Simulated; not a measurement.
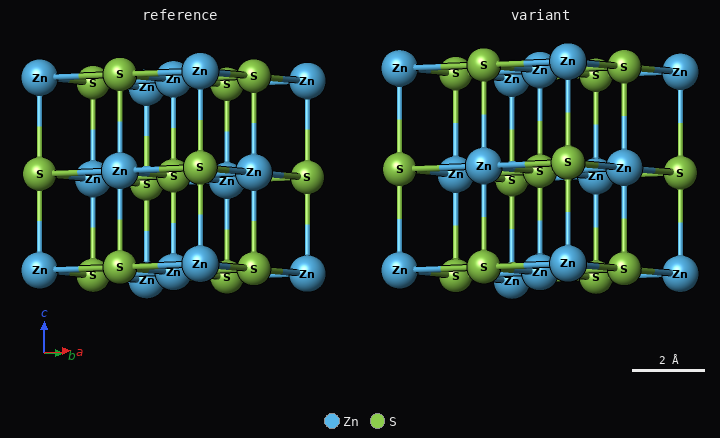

Left: a symmetric starting cell of ZnS (made from another compound by putting Zn in place of Hg). Right: the same structure after one change, at the same scale. The picture is a ball-and-stick view of the conventional cell (4 times the calculation's cell), seen from a free direction. Lengths and directions refer to the drawn axes.

Computed with an electronic-structure code, DFT PBE, scalar-relativistic, plane waves, PAW. Set-up: plane-wave cutoff 420 eV; k-point mesh 12 × 12 × 12; occupations gaussian; smearing width 0.1 eV; no spin polarisation.

Question: What was changed?

Answer: All lengths are scaled by +4.8 % (volume +15.2 %), the atoms keeping their fractional coordinates. No relaxation follows. The starting cell wasn't computed here and needn't be at equilibrium, so the pressure needn't be due to the change alone.

Question: And its effect?

Answer: Some distances before and after: S–Zn 2.720 → 2.852 Å. The space group stays Fm-3m (No. 225). The pressure is −13.3 GPa (not all of it need come from the change, since the unchanged cell can be under pressure at this level too). All forces vanish by symmetry.

The PBE single point behind this (2 atoms in its input) took 5 s of wall time on one thread (processor not recorded). The command was `dft run input.yaml --threads 1 --pin off --max-ram 1331MiB --backend cpu --events-out ev --progress --plain --runs-dir out`. The program was a development build.
